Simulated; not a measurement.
The calculation's input:

```
crystal:
  lattice:
    - [2.1541435218, -5.7442945123, 0.0]
    - [2.1541435218, 5.7442945123, 0.0]
    - [0.0, 0.0, 4.5813418311]
  atoms:
    - { symbol: Pd, position: [0.42940828, 0.57059172, 0.25] }
    - { symbol: Pd, position: [0.57059172, 0.42940828, 0.75] }
    - { symbol: Sr, position: [0.13931345, 0.86068655, 0.25] }
    - { symbol: Sr, position: [0.86068655, 0.13931345, 0.75] }
hamiltonian:
  xc: pbe
  pseudopotentials: { kind: paw }
kpoints:
  mp_grid: { grid: [7, 7, 6] }
scf:
  occupations: { method: fermi_dirac, width: 0.05 }
output:
  forces: true
  stress: true
  eigenvalues: true
  write_density: true
  write_potential: true
  elf: true
  volumetric_format: npy
```

Command:

```sh
dft run input.yaml --threads 2 --pin off --max-ram 5120MiB --backend cpu --events-out ev --progress --plain --runs-dir out
```

Below, planes, directions and counts refer to the conventional cell (a = 4.31 Å, b = 11.49 Å, c = 4.58 Å, α = 90.00°, β = 90.00°, γ = 90.00°).

Space group Cmcm; a cell that goes back to a database of computed crystals (as listed there, or changed since), not necessarily the ambient phase.

The calculation used Kohn-Sham DFT of a periodic cell, PBE, built-in PAW.

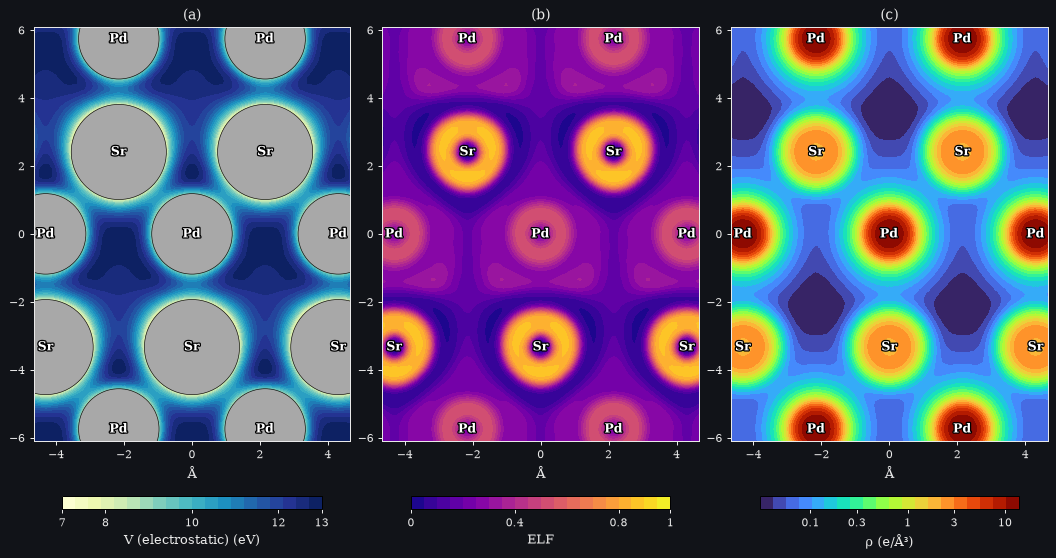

SrPd. (a) electrostatic potential (local pseudopotential plus Hartree) felt by an electron; (b) electron localisation function; (c) valence pseudo-density on the (001) plane of the conventional cell. Grey discs cover the atomic cores in the potential map.

The density is the valence pseudo-density of a PAW calculation; it isn't the true density close to the nuclei.

### Read the bonding off the picture.

Atoms in the plane: Pd and Sr.
Sr–Pd (3.23 Å): ρ is about 0.12 e/Å³ halfway; the ELF is about 0.10 at the midpoint (no shared electron pair shows on this line).
Sr–Pd (3.33 Å): ρ is about 0.12 e/Å³ halfway; the ELF is about 0.20 at the midpoint; no localised pair shows between them.
Between the atoms the lowest density in this plane is 0.03 e/Å³.
The features right at Pd and Sr lie inside the PAW spheres, where the map follows smoothed inner orbitals and isn't to be read closely.
Outside the cores the potential energy rises away from the atoms and is highest about 2.1 Å from the nearest atoms; its zero is arbitrary.

The PBE single point behind this (4 atoms in its input) took 8.9 s of wall time on 2 threads of Arm Neoverse V1, with a peak memory of 0.49 GiB. The host was shared, and the program was a development build.
